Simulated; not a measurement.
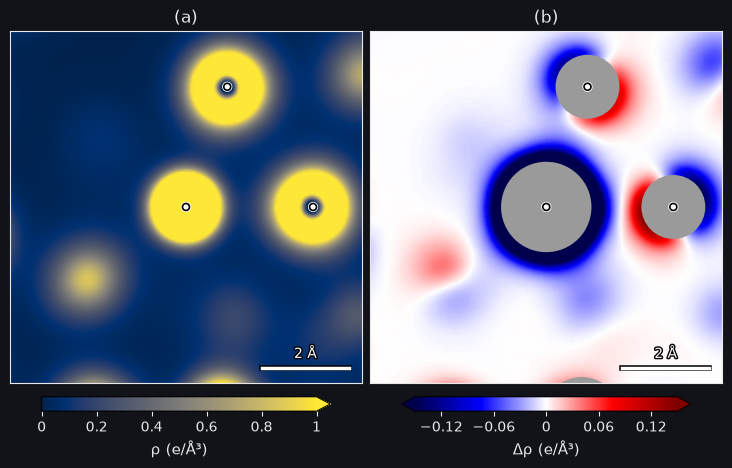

A point defect in LaCl3, in a 32-site supercell (relaxed): (a) valence pseudo-density and (b) its difference from the perfect crystal, on a plane through the defect site (centre) and two of its neighbours; periodic copies of the defect may show near the edges. Circles mark nuclei; grey discs cover the cores in (b).

Host space group P6_3/m; k mesh 2×2×2, Gaussian smearing of 0.05 eV; spin-polarised. The host cell comes from a database of computed structures, not from a measurement. Periodic copies of the defect are only 8.7 Å apart, so its states may overlap. The defect started at one place with small seeded moments; other sites and spin states weren't tried.

These are results of an electronic-structure code, DFT PBE, scalar-relativistic, plane waves, PAW, not measurements.

### Which defect is it: interstitial H, interstitial Li or Ca on a lanthanum site?

Ca on a lanthanum site: the site holds an atom whose density differs from that of its host twins. Counted by group (filled d shells left out), the cell holds 1 valence electron fewer than the perfect one, and no moment. The electron count is odd, yet no moment remains: both spins share partly filled bands (by smearing, or filled at some k-points only), which isn't shown to be the ground state.

Run times: 3 timed runs behind this (inputs of 32 atoms) needed 16 s to 3.5 min of wall time each, on 4 threads of Arm Neoverse V1. Launch command: `dft run input.yaml --threads 4 --pin off --max-ram 10240MiB --backend cpu --events-out ev --progress --plain --runs-dir out`. The machines were shared, and the program was a development build.
